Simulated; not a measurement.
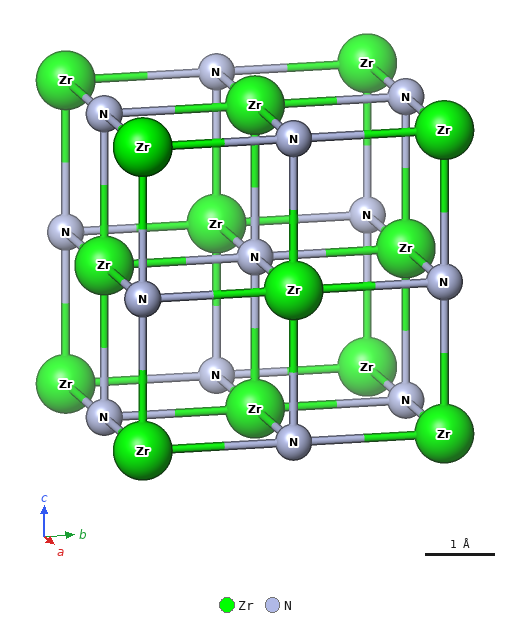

*The input geometry (ball-and-stick view of the cell 4 times as large as that of the calculation, set on its symmetry axes, seen slightly off an axis).*

Near neighbours in the crystal (not all of them lie inside the picture): Zr has 6 N at 2.28 Å; N has 6 Zr at 2.28 Å.

**Geometry relaxation, with input and output: ZrN (part 1 of 2)**

The run: geometry relaxation of ZrN (Fm-3m, 2 atoms in the cell). Method and program: DFT, PBE, plane waves, PAW, PAW set soft_1, no spin polarisation.

The structure derives from an entry of the Crystallography Open Database.

### Input
```yaml
crystal:
  lattice:
    - [0.0, 2.28423, 2.28423]
    - [2.28423, 0.0, 2.28423]
    - [2.28423, 2.28423, 0.0]
  atoms:
    - { symbol: Zr, position: [0.0, 0.0, 0.0] }
    - { symbol: "N", position: [0.5, 0.5, 0.5] }
kpoints:
  mp_grid: { grid: [16, 16, 16] }
hamiltonian:
  xc: pbe
  pseudopotentials: { kind: paw, paw: { folder: soft_1 } }
scf:
  occupations: { method: gaussian, width: 0.1 }
output:
  forces: true
  eigenvalues: true
  stress: true
relax:
  adjacent_minimum: "off"
  f_tol: 0.02
  max_steps: 80
  cell: { stress_tol: 0.05 }
  max_displacement: 0.05
```

Launch command:
```bash
dft run input.yaml --threads 2 --pin off --max-ram 6144MiB --backend cpu --events-out ev --progress --plain --runs-dir out
```

### Log
```
Engine: dft, x86_64-unknown-linux-gnu
Pseudopotentials: kind: paw
Pseudopotential: Zr, paw, valence charge 12, recommended cutoff 420 eV (normal), [file]
Pseudopotential: N, paw, valence charge 5, recommended cutoff 420 eV (normal), [file]
Functional definition: PBE
  parameter kappa = 0.804
  parameter beta = 0.06672455060314922
  exchange = pbe_x(kappa = kappa, mu = beta*pi^2/3)
  correlation = pbe_c(beta = beta)
Crystal: 2 atoms, lattice volume = 23.837 Å³
Basis set: ecut = 420 eV, 459 PW (Γ), exchange–correlation on 48×48×48 points (8 copies of the dense FFT grid, shifted against one another)
Bands: 13, of which v1, the nominal top of the filled ones, is band 9 counted from 1 (8 counted from 0)
Symmetry: 48 space group operations
Space group: Fm-3m (ITA 225), of the structure as read, at distance tolerance 2.9e-5 Å
k-points: 145 of 4096
Non-local potential: Zr, projectors of the file, l = 0: 3, l = 1: 2, l = 2: 2, l = 3: 1
Non-local potential: N, projectors of the file, l = 0: 2, l = 1: 2, l = 2: 1
PAW form: soft (Blöchl's): semilocal exchange-correlation on the pseudo side does not see the compensation charge
PAW one-centre angular grid: Zr, 590 points (default); XC on 64 Gauss nodes
PAW one-centre angular grid: N, 110 points (default); XC on 64 Gauss nodes
Initial density: superposition of atomic densities (chi_scale 0.1, normalization cell, long waves kept (reshape's long-wave potential 0.00 eV rms))
Initial wavefunctions: pseudopotential atomic-orbital guess
Functional: x = pbe(κ = 0.804, μ = 0.2195149727645171), c = pbe(β = 0.06672455060314922)
SCF iter   1: F=—  HF=-4571.428960 eV  |F-HF|=—  |Δ(HF+E_count)|=         —  Δρ=4.55e-2  dr2=6.21e-1  ethr=3.10e-3  ⟨swp⟩=5.0  Hψ=9328  notcnv=0
preconditioner: auto → none  [metal: Δε(μ)=0.028 eV  Ē_g=19.040 eV  σ=0.100 eV  W_gap=0.16  n_scr=8 (ndim 8)  ℏωp=29.5 eV  f_vac=0.000  D(μ)=0.66/eV (n_scr^D=0)  sad-step TF]
SCF iter   2: F=—  HF=-4571.384416 eV  |F-HF|=—  |Δ(HF+E_count)|=   4.45e-2  Δρ=3.12e-2  dr2=3.04e-1  ethr=3.10e-3  ⟨swp⟩=1.0  Hψ=3045  notcnv=0
SCF iter   3: F=—  HF=-4571.330422 eV  |F-HF|=—  |Δ(HF+E_count)|=   5.40e-2  Δρ=1.88e-3  dr2=2.85e-4  ethr=1.79e-3  ⟨swp⟩=2.0  Hψ=2931  notcnv=0
SCF iter   4: F=—  HF=-4571.330804 eV  |F-HF|=—  |Δ(HF+E_count)|=   3.83e-4  Δρ=4.14e-4  dr2=3.86e-5  ethr=1.68e-6  ⟨swp⟩=2.0  Hψ=3566  notcnv=0  defer=34
SCF iter   5: F=—  HF=-4571.330797 eV  |F-HF|=—  |Δ(HF+E_count)|=   7.36e-6  Δρ=5.68e-5  dr2=1.83e-7  ethr=2.27e-7  ⟨swp⟩=2.1  Hψ=3053  notcnv=0  defer=42
SCF iter   6: F=-4571.330797 eV  HF=-4571.330797 eV  |F-HF|=4.72e-9  |Δ(HF+E_count)|=   2.74e-7  Δρ=8.60e-6  dr2=1.08e-8  ethr=5.88e-10  ⟨swp⟩=6.2  Hψ=8941  notcnv=0
SCF 1 converged in 6 iterations: F = -4571.330797 eV  dr2 = 1.08e-8
  greatest PAW one-centre occupation: 0.997 electrons in one spin orbital (limit 2), on the Zr atom at site 0 (counted from 0), in its partial waves of l = 0
relax step   1: F+E_penalty+E_count = -4571.33079732 eV  Δ(F+E_penalty+E_count) = +0.000e0 eV  max|allowed force component| = 3.550e-29 eV/Å  Δτ_max = 0.0000 Å  P = +4.517 GPa  Ω = 23.837 Å³  (6 SCF iters, dr2 threshold 1.00e-7 eV, accepted)
Crystal: 2 atoms, lattice volume = 24.503 Å³
Basis set: ecut = 420 eV, 531 PW (Γ), exchange–correlation on 48×48×48 points (8 copies of the dense FFT grid, shifted against one another)
Initial density: handed on by an earlier stage of this run
Initial wavefunctions: those handed on with the density
iter 1 solved again at ethr=2.74e-5 eV; its pass at ethr=3.10e-3 eV (dr2=4.66e-3 eV) is discarded
SCF iter   1: F=—  HF=-4571.334742 eV  |F-HF|=—  |Δ(HF+E_count)|=         —  Δρ=4.12e-3  dr2=4.63e-3  ethr=2.74e-5  ⟨swp⟩=1.0  Hψ=11928  notcnv=0
preconditioner: auto → none  [metal: Δε(μ)=0.017 eV  Ē_g=18.730 eV  σ=0.100 eV  W_gap=0.09  n_scr=8 (ndim 8)  ℏωp=29.1 eV  f_vac=0.000  D(μ)=0.77/eV (n_scr^D=8)]
SCF iter   2: F=—  HF=-4571.333772 eV  |F-HF|=—  |Δ(HF+E_count)|=   9.70e-4  Δρ=1.08e-3  dr2=3.98e-4  ethr=2.73e-5  ⟨swp⟩=2.0  Hψ=2188  notcnv=0
SCF iter   3: F=—  HF=-4571.333695 eV  |F-HF|=—  |Δ(HF+E_count)|=   7.64e-5  Δρ=1.97e-4  dr2=7.96e-6  ethr=2.34e-6  ⟨swp⟩=2.1  Hψ=2265  notcnv=0
SCF iter   4: F=—  HF=-4571.333693 eV  |F-HF|=—  |Δ(HF+E_count)|=   2.30e-6  Δρ=2.78e-5  dr2=1.11e-7  ethr=4.68e-8  ⟨swp⟩=2.4  Hψ=2973  notcnv=0
iter 5 did not close the SCF: its close was put off for the readings that it lacked (scf_convergence_deferred on its scf_iter line)
SCF iter   5: F=-4571.333693 eV  HF=-4571.333693 eV  |F-HF|=7.59e-10  |Δ(HF+E_count)|=   4.25e-8  Δρ=2.92e-6  dr2=7.02e-10  ethr=6.51e-10  ⟨swp⟩=2.4  Hψ=3131  notcnv=0
SCF iter   6: F=-4571.333693 eV  HF=-4571.333693 eV  |F-HF|=0.00e0  |Δ(HF+E_count)|=  7.92e-10  Δρ=1.19e-7  dr2=2.77e-12  ethr=4.13e-12  ⟨swp⟩=1.7  Hψ=5284  notcnv=0
SCF 2 converged in 6 iterations: F = -4571.333693 eV  dr2 = 2.77e-12
relax step   2: F+E_penalty+E_count = -4571.33369314 eV  Δ(F+E_penalty+E_count) = -2.896e-3 eV  max|allowed force component| = 5.884e-30 eV/Å  Δτ_max = 0.0000 Å  P = -2.531 GPa  Ω = 24.503 Å³  energy of the carried Pulay correction = -8.829e-4 eV  (6 SCF iters, dr2 threshold 2.00e-7 eV, accepted)
Crystal: 2 atoms, lattice volume = 24.260 Å³
iter 1 solved again at ethr=3.57e-6 eV; its pass at ethr=3.10e-3 eV (dr2=6.06e-4 eV) is discarded
SCF iter   1: F=—  HF=-4571.336138 eV  |F-HF|=—  |Δ(HF+E_count)|=         —  Δρ=1.45e-3  dr2=5.63e-4  ethr=3.57e-6  ⟨swp⟩=1.2  Hψ=10507  notcnv=0
preconditioner: auto → none  [metal: Δε(μ)=0.013 eV  Ē_g=18.813 eV  σ=0.100 eV  W_gap=0.07  n_scr=8 (ndim 8)  ℏωp=29.2 eV  f_vac=0.000  D(μ)=0.75/eV (n_scr^D=8)]
SCF iter   2: F=—  HF=-4571.336020 eV  |F-HF|=—  |Δ(HF+E_count)|=   1.18e-4  Δρ=3.78e-4  dr2=4.76e-5  ethr=3.31e-6  ⟨swp⟩=2.1  Hψ=2198  notcnv=0
SCF iter   3: F=—  HF=-4571.336008 eV  |F-HF|=—  |Δ(HF+E_count)|=   1.19e-5  Δρ=6.94e-5  dr2=9.78e-7  ethr=2.80e-7  ⟨swp⟩=2.1  Hψ=2228  notcnv=0
iter 4 did not close the SCF: its close was put off for the readings that it lacked (scf_convergence_deferred on its scf_iter line)
SCF iter   4: F=-4571.336009 eV  HF=-4571.336009 eV  |F-HF|=3.46e-9  |Δ(HF+E_count)|=   5.27e-8  Δρ=1.02e-5  dr2=1.33e-8  ethr=5.75e-9  ⟨swp⟩=2.3  Hψ=2753  notcnv=0
iter 5 did not close the SCF: its close was put off for the readings that it lacked (scf_convergence_deferred on its scf_iter line)
SCF iter   5: F=-4571.336009 eV  HF=-4571.336009 eV  |F-HF|=9.09e-11  |Δ(HF+E_count)|=   5.69e-9  Δρ=9.21e-7  dr2=8.04e-11  ethr=7.85e-11  ⟨swp⟩=2.3  Hψ=3049  notcnv=0
SCF iter   6: F=-4571.336009 eV  HF=-4571.336009 eV  |F-HF|=9.09e-13  |Δ(HF+E_count)|=  9.91e-11  Δρ=9.90e-8  dr2=1.61e-12  ethr=1.00e-12  ⟨swp⟩=1.0  Hψ=5502  notcnv=0
SCF 3 converged in 6 iterations: F = -4571.336009 eV  dr2 = 1.61e-12
relax step   3: F+E_penalty+E_count = -4571.33600852 eV  Δ(F+E_penalty+E_count) = -2.315e-3 eV  max|allowed force component| = 4.963e-30 eV/Å  Δτ_max = 0.0000 Å  P = -0.071 GPa  Ω = 24.260 Å³  energy of the carried Pulay correction = -5.630e-4 eV  (6 SCF iters, dr2 threshold 2.00e-7 eV, accepted)
Crystal: 2 atoms, lattice volume = 24.253 Å³
iter 1 solved again at ethr=3.09e-9 eV; its pass at ethr=3.10e-3 eV (dr2=5.24e-7 eV) is discarded
SCF iter   1: F=—  HF=-4571.336022 eV  |F-HF|=—  |Δ(HF+E_count)|=         —  Δρ=4.25e-5  dr2=4.86e-7  ethr=3.09e-9  ⟨swp⟩=1.1  Hψ=10301  notcnv=0
preconditioner: auto → none  [metal: Δε(μ)=0.013 eV  Ē_g=18.811 eV  σ=0.100 eV  W_gap=0.07  n_scr=8 (ndim 8)  ℏωp=29.2 eV  f_vac=0.000  D(μ)=0.76/eV (n_scr^D=8)]
SCF iter   2: F=—  HF=-4571.336019 eV  |F-HF|=—  |Δ(HF+E_count)|=   2.20e-6  Δρ=1.10e-5  dr2=4.00e-8  ethr=2.86e-9  ⟨swp⟩=2.1  Hψ=2211  notcnv=0
iter 3 did not close the SCF: its close was put off for the readings that it lacked (scf_convergence_deferred on its scf_iter line)
SCF iter   3: F=-4571.336019 eV  HF=-4571.336019 eV  |F-HF|=3.11e-10  |Δ(HF+E_count)|=   7.79e-9  Δρ=2.05e-6  dr2=8.80e-10  ethr=2.35e-10  ⟨swp⟩=2.1  Hψ=2217  notcnv=0
iter 4 did not close the SCF: its close was put off for the readings that it lacked (scf_convergence_deferred on its scf_iter line)
SCF iter   4: F=-4571.336019 eV  HF=-4571.336019 eV  |F-HF|=1.82e-12  |Δ(HF+E_count)|=  3.55e-11  Δρ=2.94e-7  dr2=1.02e-11  ethr=5.17e-12  ⟨swp⟩=2.3  Hψ=2727  notcnv=0
iter 5 did not close the SCF: its close was put off for the readings that it lacked (scf_convergence_deferred on its scf_iter line)
SCF iter   5: F=-4571.336019 eV  HF=-4571.336019 eV  |F-HF|=9.09e-13  |Δ(HF+E_count)|=  3.64e-12  Δρ=2.67e-8  dr2=6.78e-14  ethr=1.00e-12  ⟨swp⟩=1.0  Hψ=1885  notcnv=0
iter 6 did not close the SCF: its close was put off for the readings that it lacked (scf_convergence_deferred on its scf_iter line)
SCF iter   6: F=-4571.336019 eV  HF=-4571.336019 eV  |F-HF|=0.00e0  |Δ(HF+E_count)|=  9.09e-13  Δρ=6.26e-9  dr2=3.24e-15  ethr=1.00e-12  ⟨swp⟩=1.0  Hψ=1885  notcnv=0
SCF iter   7: F=-4571.336019 eV  HF=-4571.336019 eV  |F-HF|=9.09e-13  |Δ(HF+E_count)|=  9.09e-13  Δρ=1.02e-9  dr2=6.13e-17  ethr=1.00e-12  ⟨swp⟩=1.2  Hψ=4377  notcnv=0
SCF 4 converged in 7 iterations: F = -4571.336019 eV  dr2 = 6.13e-17
relax step   4: F+E_penalty+E_count = -4571.33601930 eV  Δ(F+E_penalty+E_count) = -1.078e-5 eV  max|allowed force component| = 3.566e-30 eV/Å  Δτ_max = 0.0000 Å  P = +0.001 GPa  Ω = 24.253 Å³  energy of the carried Pulay correction = -5.537e-4 eV  (7 SCF iters, dr2 threshold 1.28e-8 eV, accepted)
Initial wavefunctions: pseudopotential atomic-orbital guess (no wavefunctions were taken with the density)
iter 1 solved again at ethr=2.66e-8 eV; its pass at ethr=3.10e-3 eV (dr2=4.51e-6 eV) is discarded
SCF iter   1: F=—  HF=-4571.336630 eV  |F-HF|=—  |Δ(HF+E_count)|=         —  Δρ=1.13e-4  dr2=2.01e-7  ethr=2.66e-8  ⟨swp⟩=3.1  Hψ=15343  notcnv=0
SCF iter   2: F=—  HF=-4571.336633 eV  |F-HF|=—  |Δ(HF+E_count)|=   3.01e-6  Δρ=5.55e-5  dr2=3.79e-8  ethr=1.18e-9  ⟨swp⟩=2.3  Hψ=2712  notcnv=0
SCF iter   3: F=—  HF=-4571.336635 eV  |F-HF|=—  |Δ(HF+E_count)|=   1.67e-6  Δρ=5.81e-6  dr2=5.61e-10  ethr=2.23e-10  ⟨swp⟩=2.0  Hψ=2540  notcnv=0
iter 4 did not close the SCF: its close was put off for the readings that it lacked (scf_convergence_deferred on its scf_iter line)
SCF iter   4: F=-4571.336635 eV  HF=-4571.336635 eV  |F-HF|=2.09e-11  |Δ(HF+E_count)|=   1.74e-8  Δρ=3.88e-7  dr2=1.18e-11  ethr=3.30e-12  ⟨swp⟩=2.1  Hψ=3101  notcnv=0
iter 5 did not close the SCF: its close was put off for the readings that it lacked (scf_convergence_deferred on its scf_iter line)
SCF iter   5: F=-4571.336635 eV  HF=-4571.336635 eV  |F-HF|=1.82e-12  |Δ(HF+E_count)|=  2.27e-11  Δρ=8.84e-8  dr2=7.86e-13  ethr=1.00e-12  ⟨swp⟩=1.0  Hψ=1885  notcnv=0
iter 6 did not close the SCF: its close was put off for the readings that it lacked (scf_convergence_deferred on its scf_iter line)
SCF iter   6: F=-4571.336635 eV  HF=-4571.336635 eV  |F-HF|=9.09e-13  |Δ(HF+E_count)|=  1.82e-12  Δρ=6.55e-9  dr2=3.87e-15  ethr=1.00e-12  ⟨swp⟩=1.0  Hψ=1885  notcnv=0
iter 7 did not close the SCF: its close was put off for the readings that it lacked (scf_convergence_deferred on its scf_iter line)
SCF iter   7: F=-4571.336635 eV  HF=-4571.336635 eV  |F-HF|=0.00e0  |Δ(HF+E_count)|=  9.09e-13  Δρ=8.88e-10  dr2=7.13e-17  ethr=1.00e-12  ⟨swp⟩=1.0  Hψ=1885  notcnv=0
SCF iter   8: F=-4571.336635 eV  HF=-4571.336635 eV  |F-HF|=0.00e0  |Δ(HF+E_count)|=  9.09e-13  Δρ=1.86e-10  dr2=3.54e-18  ethr=1.00e-12  ⟨swp⟩=2.0  Hψ=5420  notcnv=0
SCF 5 converged in 8 iterations: F = -4571.336635 eV  dr2 = 3.54e-18
relax step   5: F+E_penalty+E_count = -4571.33663516 eV  Δ(F+E_penalty+E_count) = -6.159e-4 eV  max|allowed force component| = 5.029e-30 eV/Å  Δτ_max = 0.0000 Å  P = +0.042 GPa  Ω = 24.253 Å³  stress off target by 4.18e-2 GPa  SCF on the basis re-selected at this cell (its energy is not comparable with the rows above)  (8 SCF iters)
```

A run of the calculation behind this (2 atoms in its input) needed 6.6 s on 2 threads of Arm Neoverse V2, with a peak memory of 0.34 GiB. The host was shared with other jobs. The program was a development build.
